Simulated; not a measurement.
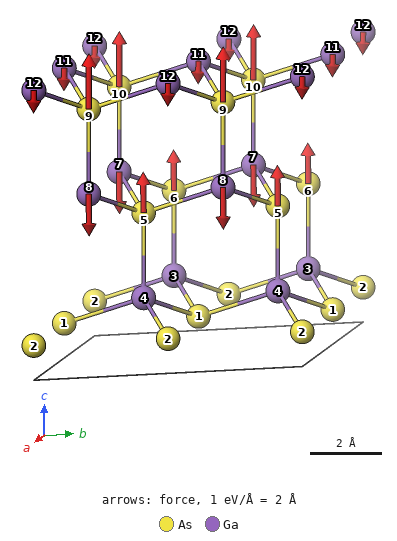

Starting geometry of a slab of composition GaAs (cut from the F-43m phase) with the computed forces as red arrows. The picture is a ball-and-stick view of the 1 × 2 repeat of the cell, outlined in the plane, without the vacuum, seen slightly off an axis.

Case: lower part held, upper part relaxed from the bulk's places. The slab is the (1 1 1) face of GaAs. 4 atoms are held fixed.

Theory: DFT PBEsol, scalar-relativistic, plane waves, PAW.

Input
```yaml
crystal:
  lattice:
    - [8.0020093052, 0.0, 0.0]
    - [-2.0005023263, 3.4649716698, 0.0]
    - [0.0, 0.0, 22.350314893]
  atoms:
    - { symbol: As, position: [0.5, 0.0, 0.335565742] }
    - { symbol: As, position: [0.0, 0.0, 0.335565742] }
    - { symbol: Ga, position: [0.1666666667, 0.6666666667, 0.3721066882] }
    - { symbol: Ga, position: [0.6666666667, 0.6666666667, 0.3721066882] }
    - { symbol: As, position: [0.6666666667, 0.6666666667, 0.4817295269] }
    - { symbol: As, position: [0.1666666667, 0.6666666667, 0.4817295269] }
    - { symbol: Ga, position: [0.3333333333, 0.3333333333, 0.5182704731] }
    - { symbol: Ga, position: [0.8333333333, 0.3333333333, 0.5182704731] }
    - { symbol: As, position: [0.8333333333, 0.3333333333, 0.6278933118] }
    - { symbol: As, position: [0.3333333333, 0.3333333333, 0.6278933118] }
    - { symbol: Ga, position: [0.5, 0.0, 0.664434258] }
    - { symbol: Ga, position: [0.0, 0.0, 0.664434258] }
basis:
  ecutwfc: 420
kpoints:
  mp_grid: { grid: [5, 9, 1] }
hamiltonian:
  xc: pbesol
scf:
  occupations: { method: gaussian, width: 0.05 }
output:
  forces: true
  eigenvalues: true
  write_density: true
  write_potential: true
  elf: true
  volumetric_format: npy
relax:
  adjacent_minimum: "off"
  f_tol: 0.02
  max_steps: 90
  constraints: [{ sites: [0, 1, 2, 3] }]
efield:
  axis: 3
  dipole_correction: true
  ramp_width: 0.04
```

Command:
```bash
dft run input.yaml --threads 4 --pin off --max-ram 10240MiB --backend cpu --events-out ev --progress --plain --runs-dir out
```

Question: Is this structure relaxed? If not, where do the atoms go?

Answer: It isn't relaxed: the largest force vector, on As atoms, is 0.81 eV/Å. The final displacements follow the starting forces only in part (cosine between the two patterns 0.58). The largest moves, 0.18 Å, are those of As9 and As10. As9 goes along the normal (+c). Largest moves by element: As 0.18 Å, Ga 0.07 Å. The cell doesn't change. Some distances before and after: Ga7–As10 2.450 → 2.587 Å, Ga3–As6 2.450 → 2.563 Å, As10–Ga11 2.450 → 2.414 Å, As10–Ga12 2.450 → 2.416 Å. Bond angles that change, for instance: Ga11–As9–Ga12 109.5° → 111.9°, As9–Ga11–As10 109.5° → 111.9°, Ga8–As9–Ga11 109.5° → 107.1°. After 3 geometry steps the energy has fallen by 0.150 eV per cell of the calculation. Largest force component left free by the constraints: 0.81 eV/Å at the start, 0.011 eV/Å at the end.

The PBEsol relaxation behind this (12 atoms in its input) took 2.8 min on 4 threads of Intel Xeon Platinum 8259CL (Skylake/Cascade Lake), with a peak memory of 2.3 GiB. The host was shared, and the program was a development build.
